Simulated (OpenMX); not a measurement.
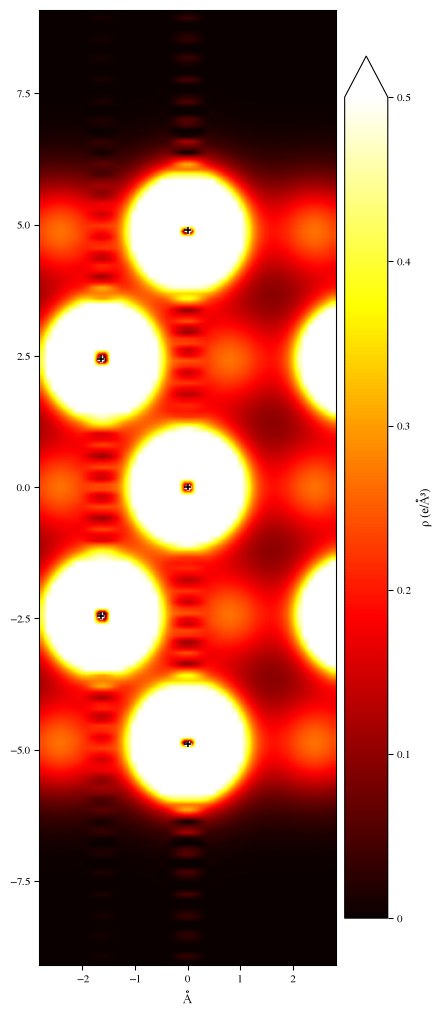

The valence pseudo-density on a plane through atoms (crosses mark nuclei in the plane).

Level of theory: Kohn-Sham DFT of a periodic cell, PBE, OpenMX 2013 PBE set in OpenMX.

Candidates:
A. Rh (slab), a = 2.69 Å, b = 2.69 Å, c = 25.98 Å, α = 90.00°, β = 90.00°, γ = 120.00°. 
B. Au (slab), a = 2.82 Å, b = 2.92 Å, c = 24.79 Å, α = 90.00°, β = 90.00°, γ = 118.91°. 
C. Ta₂InSe₄ (slab), a = 3.44 Å, b = 3.44 Å, c = 27.66 Å, α = 90.00°, β = 90.00°, γ = 120.00°. Not relaxed (largest force component 0.3 eV/Å).

Which candidate gave the map?

Candidate B: Au on the (110) plane of the calculation cell, a cut from vacuum to vacuum, which holds Au. Au–Au (2.95 Å): the density is about 0.25 e/Å³ at the midpoint.

Run times: 3 timed runs behind this (PBE single point) took 5.5 to 17 min of wall time each, on one thread of Arm Neoverse V2 or Intel Xeon Platinum 8175M (Skylake/Cascade Lake). Shared hosts.
